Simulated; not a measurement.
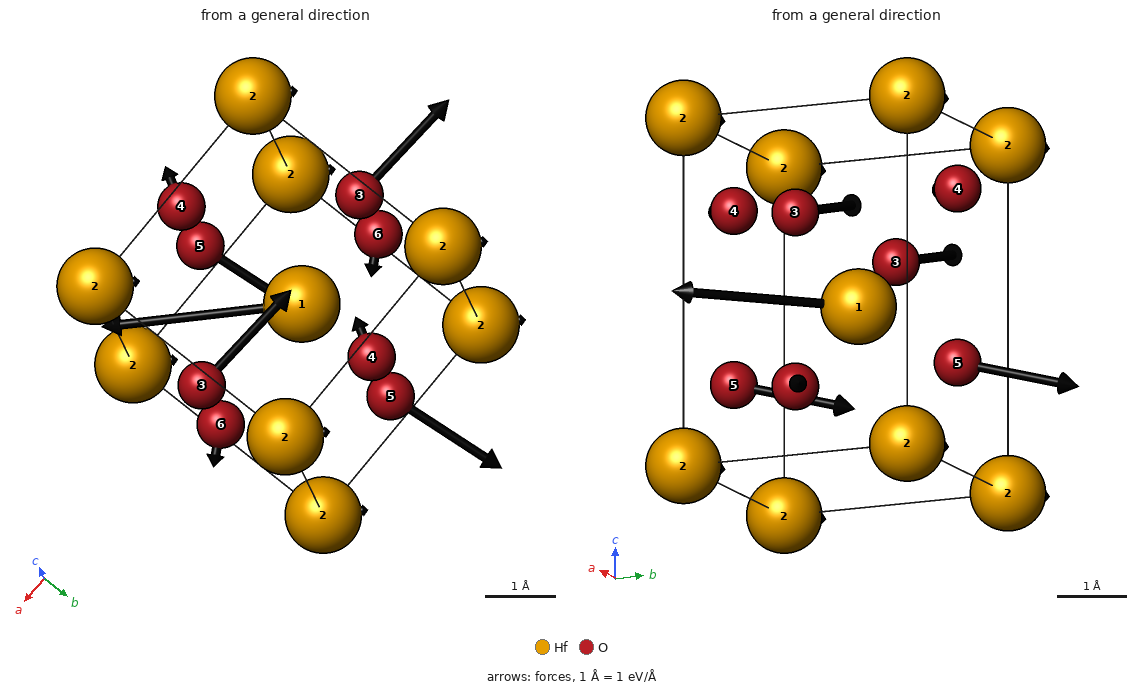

The structure above is drawn in spheres-only style and viewed from two general directions. Thin lines show the simulation cell, with boundary atoms drawn in all their periodic places. The arrows are the computed forces on the atoms.

System: HfO$_{2}$. The numbers come from DFT r2SCAN, scalar-relativistic, plane waves, PAW, using a kinetic-energy cutoff of 500 eV, k-point mesh 6×6×6, Gaussian smearing of 0.05 eV, no spin polarisation.

> Judging by the arrows, is the geometry relaxed?

No. The atoms still feel forces of up to about 2.4 eV/Å, far above a usual threshold of 0.01 to 0.03 eV/Å.

> Find the atom with the largest force.

Hf1, about 2.4 eV/Å.

The structure comes from a structure listed in the Materials Project. The cell was then strained or its atoms displaced on purpose. It was run through an electronic-structure code as a DFT input.

Time and hardware: the r2SCAN single point behind this (6 atoms in its input) took 65 s on one thread of Intel Xeon at 2.5 GHz (Skylake/Cascade Lake), with a peak memory of 0.55 GiB. The host was shared, so the time is rough. The program was a development build.
